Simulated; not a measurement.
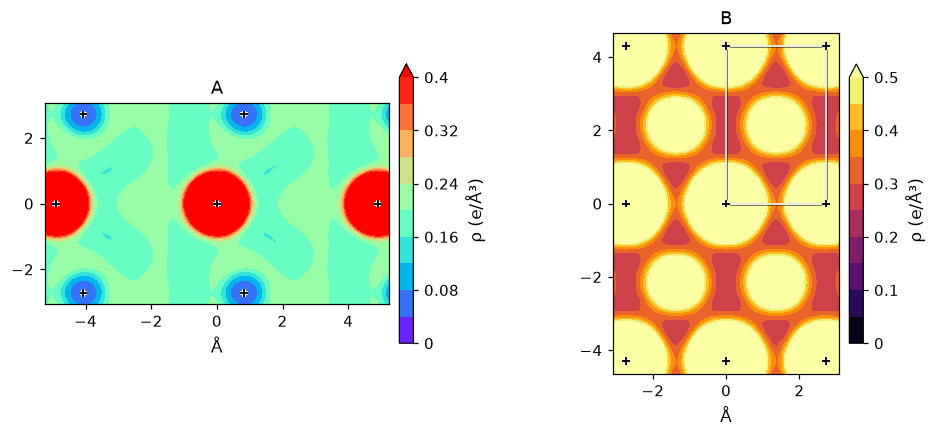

The valence pseudo-density of 2 systems, each on a plane through atoms (crosses mark nuclei in the plane).

Computed with DFT PBEsol, scalar-relativistic, plane waves, PAW.

System 1: Rh, the (100) plane of the conventional cell. Space group P6₃/mmc; a structure from a database of computed crystals, not necessarily the ambient phase; changed on purpose from its base cell (strain +0.000 along x and y, -0.030 along z, atoms carried along); computed pressure about −6 GPa in this cell; computed without spin polarisation.

System 2: TiAl3, the (110) plane of the calculation cell. Space group Pmm2; a cell that goes back to a database of computed crystals (as listed there, or changed since), not necessarily the ambient phase; computed without spin polarisation.

```
Ti Al
1.0
     2.78139    0.00000    0.00000
     0.00000    4.67107    0.00000
     0.00000    0.00000    9.78681
Ti Al
2 6
Direct
  0.00000 0.50000 0.08158
  0.00000 0.50000 0.58158
  0.50000 0.50000 0.33202
  0.50000 0.50000 0.83202
  0.50000 0.00000 0.16656
  0.50000 0.00000 0.66656
  0.00000 0.00000 0.41984
  0.00000 0.00000 0.91984
```

### Which map belongs to which system?

Panel A is system 2, TiAl3: the plane holds Ti and Al. Panel B is system 1, Rh: the plane holds Rh. Rh–Rh (2.73 Å): ρ is about 0.35 e/Å³ halfway.

Run times: of two timed runs behind this (PBEsol single point; inputs of 2 to 8 atoms), the shorter needed 5.8 s of wall time and the longer 13 s, on 1 to 2 threads of AMD EPYC 7R43 (Zen 3). Launch command of the longer: `dft run input.yaml --threads 2 --pin off --max-ram 5120MiB --backend cpu --events-out ev --progress --plain --runs-dir out`. The hosts were shared with other jobs. The program was a development build.
